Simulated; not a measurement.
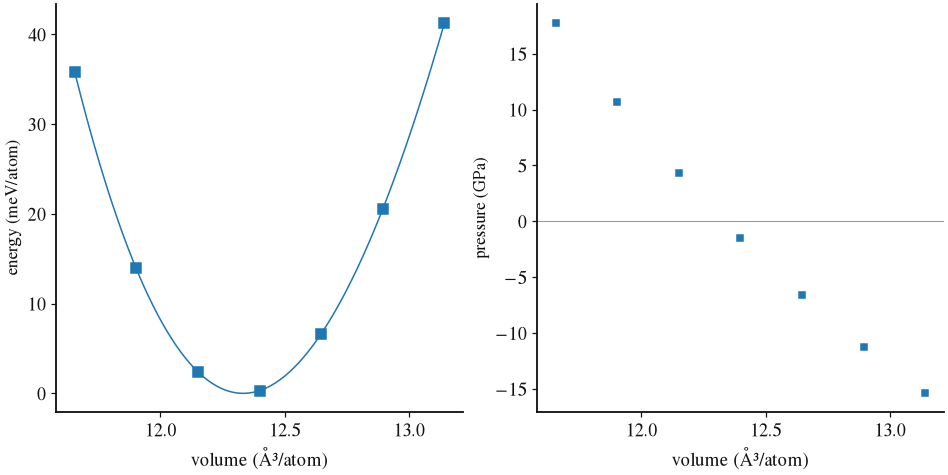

How it was computed, with an electronic-structure code: plane-wave DFT, no spin polarisation; energies at scaled volumes of the given cell, shape and fractions fixed, counted from the fit's minimum, third-order Birch-Murnaghan fit. Level: PBEsol.

- k mesh: 9×9×9
- occupations: Fermi–Dirac
- smearing width: 0.05 eV
- potentials: built-in PAW
- wave cutoff: 420 eV
- density cutoff: 1680 eV

Cell as given: a = 2.916 Å, b = 2.916 Å, c = 2.916 Å, α = 90.00°, β = 90.00°, γ = 90.00°; 2 atoms.

**Figure.** Energy and pressure against volume for SiRu, space group Pm-3m (No. 221).

A third-order Birch–Murnaghan fit gives V0 = 12.33 Å³/atom, B0 = 279 GPa and B′ = 4.3. The energy is 35.86 meV/atom at volume 11.66 Å³/atom and 41.25 meV/atom at 13.14 Å³/atom; the lowest computed point is at volume 12.40 Å³/atom (0.29 meV/atom), in a single well. The pressure falls from 17.78 GPa at volume 11.66 Å³/atom to −15.40 GPa at 13.14 Å³/atom, and changes sign near 12.34 Å³/atom.

Timing: a run of the PBEsol equation of state behind this (2 atoms in its input) took 8.5 s (wall time) on one thread of Intel Xeon at 2.3 GHz. The host was shared, and the program was a development build.
